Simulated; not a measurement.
**HfS2: single-point calculation**

HfS2 (3 atoms in the cell), computed with DFT, LDA, dispersion d3bj, plane waves, PAW, no spin polarisation.

The structure derives from a Materials Project entry.

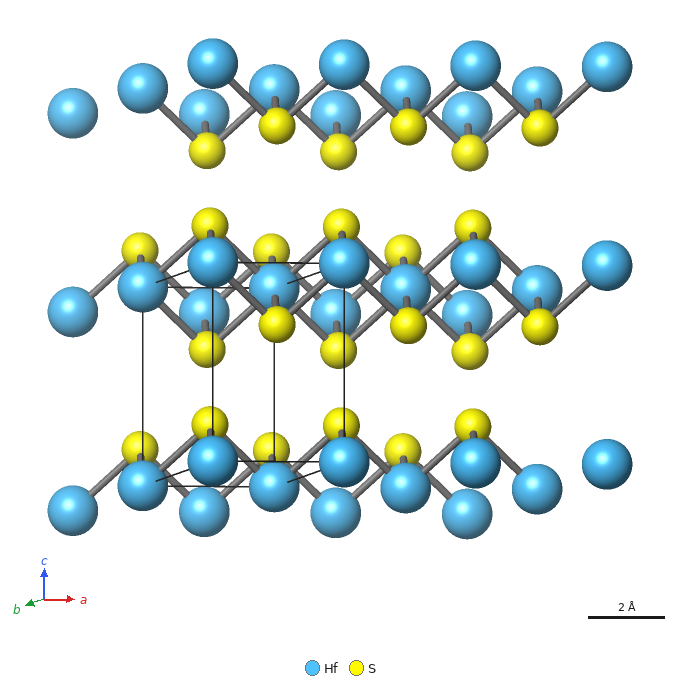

Figure 1. The structure as given in the input (ball-and-stick view of the cell of the calculation, repeated 3 × 2 × 2, seen at an oblique angle).

Key numbers:

```csv
quantity,value
outcome,converged
space group (tolerance 0.01 Å),P-3m1 (164)
electrons treated,38
free energy,−17221.8005 eV
Fermi energy,11.769 eV
gap on the k-point mesh,0.20 eV
pressure,0.02 GPa
largest force (length of the vector),0.001 eV/Å
hardware,"2 threads of AMD EPYC (Zen 5), 32 GiB of memory available, shared host"
wall time,0.79 s (CPU time 1.4 s)
peak memory,0.43 GiB
```

Remarks:

Settings chosen away from the usual ones: basis.ecutrho_ratio set to 9. Notes on the run: the dispersion correction has no parameters fitted for this combination and takes those fitted for PBE. Spin–orbit coupling is left out, which matters for Hf.

Input:
```yaml
crystal:
  lattice:
    - [3.5066079421, 0.0, 0.0]
    - [-1.753303971, 3.036811559, 0.0]
    - [0.0, 0.0, 5.4353834116]
  atoms:
    - { symbol: Hf, position: [0.0, 0.0, 0.0] }
    - { symbol: S, position: [0.6666666667, 0.3333333333, 0.7318525318] }
    - { symbol: S, position: [0.3333333333, 0.6666666667, 0.2681474682] }
basis:
  ecutwfc: 420
  ecutrho_ratio: 9
kpoints:
  mp_grid: { grid: [9, 9, 6] }
hamiltonian:
  xc: lda
  dispersion: d3bj
scf:
  occupations: { method: gaussian, width: 0.02 }
output:
  forces: true
  eigenvalues: true
  stress: true
```

Launched with:
```bash
dft run input.yaml --threads 2 --pin off --max-ram 4096MiB --backend cpu --events-out ev --progress --plain --runs-dir out
```

Log:
```
Warning: the engine holds no damping parameters fitted to this dispersion correction and functional, so the run takes those fitted to pbe (hamiltonian.dispersion, under Limitations)
Engine: dft, x86_64-unknown-linux-gnu
Pseudopotentials: kind: paw
Pseudopotential: Hf, paw, valence charge 26, recommended cutoff 420 eV (normal), Hf.paw
Pseudopotential: S, paw, valence charge 6, recommended cutoff 420 eV (normal), S.paw
Functional definition: SPW92
  exchange = slater_x
  correlation = pw_c
Crystal: 3 atoms, lattice volume = 57.881 Å³
Basis set: ecut = 420 eV, 1105 PW (Γ)
Bands: 23, of which v1, the nominal top of the filled ones, is band 19 counted from 1 (18 counted from 0)
Symmetry: 12 space group operations
Space group: P-3m1 (ITA 164), of the structure as read, at distance tolerance 3.9e-5 Å
k-points: 62 of 486
Non-local potential: Hf, projectors of the file, l = 0: 3, l = 1: 2, l = 2: 2, l = 3: 3
Non-local potential: S, projectors of the file, l = 0: 2, l = 1: 2, l = 2: 2
PAW form: soft (Blöchl's): semilocal exchange-correlation on the pseudo side does not see the compensation charge
PAW frozen core: Hf, regenerated for the run's functional, and the local potential with it (the file was generated under x = pbe(κ = 0.804, μ = 0.2195149727645171), c = pbe(β = 0.06672455060314922))
PAW frozen core: S, regenerated for the run's functional, and the local potential with it (the file was generated under x = pbe(κ = 0.804, μ = 0.2195149727645171), c = pbe(β = 0.06672455060314922))
PAW one-centre angular grid: Hf, 590 points (default); XC on 64 Gauss nodes
PAW one-centre angular grid: S, 110 points (default); XC on 64 Gauss nodes
Initial density: superposition of atomic densities (neutral atoms: chi_scale 0, normalization atom), corrected by the library's trained network
Initial wavefunctions: pseudopotential atomic-orbital guess
Functional: x = slater, c = lda
SCF iter   1: F=—  HF=-17221.807594 eV  |F-HF|=—  |Δ(HF+E_count)|=         —  Δρ=6.57e-3  dr2=3.30e-2  ethr=1.77e-3  ⟨swp⟩=6.0  Hψ=6245  notcnv=0
preconditioner: auto → Resta (q_TF=auto, 2.544 Å⁻¹)  ε∞=6.1  [insulator: Δε(μ)=0.112 eV  Ē_g=11.795 eV  σ=0.020 eV  W_gap=1.00  n_scr=22 (ndim 8)  ℏωp=26.7 eV  f_vac=0.016  D(μ)=0.00/eV (n_scr^D=0)  ε∞_Penn≈6.1]
SCF iter   2: F=—  HF=-17221.801422 eV  |F-HF|=—  |Δ(HF+E_count)|=   6.17e-3  Δρ=3.11e-3  dr2=3.37e-3  ethr=8.69e-5  ⟨swp⟩=2.1  Hψ=2180  notcnv=0
SCF iter   3: F=—  HF=-17221.800741 eV  |F-HF|=—  |Δ(HF+E_count)|=   6.82e-4  Δρ=1.20e-3  dr2=5.83e-4  ethr=8.88e-6  ⟨swp⟩=2.0  Hψ=1919  notcnv=0
SCF iter   4: F=—  HF=-17221.800552 eV  |F-HF|=—  |Δ(HF+E_count)|=   1.89e-4  Δρ=4.90e-4  dr2=1.37e-4  ethr=1.53e-6  ⟨swp⟩=2.3  Hψ=2485  notcnv=0
SCF iter   5: F=—  HF=-17221.800528 eV  |F-HF|=—  |Δ(HF+E_count)|=   2.35e-5  Δρ=9.92e-5  dr2=1.02e-5  ethr=3.59e-7  ⟨swp⟩=2.8  Hψ=2664  notcnv=0
SCF iter   6: F=—  HF=-17221.800534 eV  |F-HF|=—  |Δ(HF+E_count)|=   5.59e-6  Δρ=2.23e-5  dr2=4.90e-7  ethr=2.68e-8  ⟨swp⟩=2.0  Hψ=1790  notcnv=0
SCF iter   7: F=-17221.800534 eV  HF=-17221.800534 eV  |F-HF|=3.32e-9  |Δ(HF+E_count)|=   8.12e-8  Δρ=4.21e-6  dr2=1.20e-8  ethr=2.63e-10  ⟨swp⟩=4.2  Hψ=5137  notcnv=0
SCF 1 converged in 7 iterations: F = -17221.800534 eV  dr2 = 1.20e-8
  greatest PAW one-centre occupation: 0.998 electrons in one spin orbital (limit 2), on the Hf atom at site 0 (counted from 0), in its partial waves of l = 3
SCF converged after 7 iterations
Free energy (F): -17221.800534 eV
Harris-Foulkes:  -17221.800534 eV  (|F-HF|=3.32e-9)
Internal energy: -17221.800534 eV  (E = F + TS)
E sigma→0 (E₀):  -17221.800534 eV
Fermi energy:    11.769201 eV
--- Per-component energies (eV) ---
  E_band       = -127.162016
  E_kinetic    = 640.993836
  E_local      = -7539.884876  (includes V_loc(G=0)·N_el)
  E_nonlocal   = -1172.764191
  E_hartree    = 3492.551694
  E_xc         = -491.874835
  E_vxc        = -444.390220  (∫ρ·V_xc dr)
  E_paw        = -7823.515125  (= ΣΔE_a)
  E_vpaw       = 1403.782023  (= ΣTr[D̂ρ^β])
  E_aug_tail   = 0.000000  (compensation charges beyond the density's cutoff)
  E_ewald      = -4328.910365
  E_disp       = -1.160310  (pairwise vdW)
  E_core_change = 2.763638  (= ΣΔE_core)
  E_smearing   = -0.000000  (= −TS)
  E_closure    = 0.000000  (closes the sum)
  Σ components = -17221.800534   (vs F -17221.800534, Δ=0.00e0)
--- Forces (eV/Å), atoms counted from 1 ---
  atom   1  Hf     0.00000000    -0.00000000     0.00000000
  atom   2  S      0.00000000    -0.00000000    -0.00127043
  atom   3  S     -0.00000000     0.00000000     0.00127043
  max |Σ_I F_I| component: 9.25e-18 eV/Å
--- Stress (GPa, compression-positive) ---
        0.013438      -0.000000       0.000000
       -0.000000       0.013438      -0.000000
        0.000000       0.000000       0.033455
  P = ⅓ Tr σ = 0.0201 GPa (0.201 kbar)
--- Band table (eV; the first three rows and the last of 62) ---
  k-point 0: bands = ["-50.5660", "-19.3240", "-19.1768", "-19.1768", "-2.5410", "-0.8218", "-0.5700", "-0.5552", "-0.5552", "-0.5358", "-0.5358", "-0.5279", "0.0653", "5.5074", "8.2628", "8.2628", "11.2738", "11.2738", "11.6730", "13.0707", "13.0707", "13.4983", "16.2867"]
  k-point 1: bands = ["-50.5660", "-19.3243", "-19.1768", "-19.1768", "-2.4408", "-0.8747", "-0.5701", "-0.5552", "-0.5552", "-0.5358", "-0.5358", "-0.5279", "-0.0952", "5.8602", "8.2887", "8.2887", "10.9607", "11.1789", "11.1789", "13.0431", "13.0431", "13.7353", "16.5081"]
  k-point 2: bands = ["-50.5660", "-19.3249", "-19.1768", "-19.1768", "-2.1682", "-1.0993", "-0.5705", "-0.5553", "-0.5553", "-0.5357", "-0.5357", "-0.5279", "-0.3451", "6.7469", "8.3437", "8.3437", "9.6609", "10.9977", "10.9977", "12.9860", "12.9860", "13.9111", "17.0035"]
  k-point 61: bands = ["-50.5533", "-19.3780", "-19.3780", "-19.2568", "-0.8052", "-0.8052", "-0.5649", "-0.5521", "-0.5466", "-0.5466", "-0.5341", "-0.2616", "-0.2616", "6.9015", "6.9015", "7.3534", "8.3449", "9.2837", "9.2837", "14.0799", "14.2905", "14.2905", "18.0011"]
```

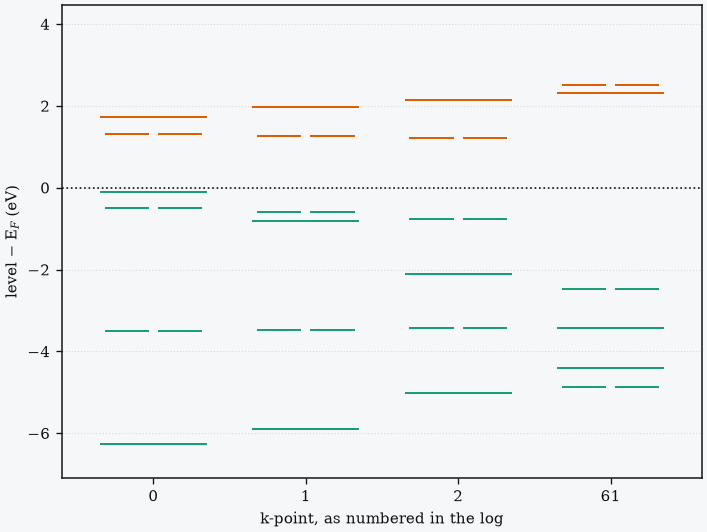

Figure 2. Kohn–Sham levels near the Fermi level (dotted) at the few k-points that the log prints; levels within 0.02 eV of each other stand side by side. Among these points the highest filled and lowest empty levels are 1.31 eV apart; the gap on the full mesh, 0.20 eV, has an edge at a point that isn't printed.
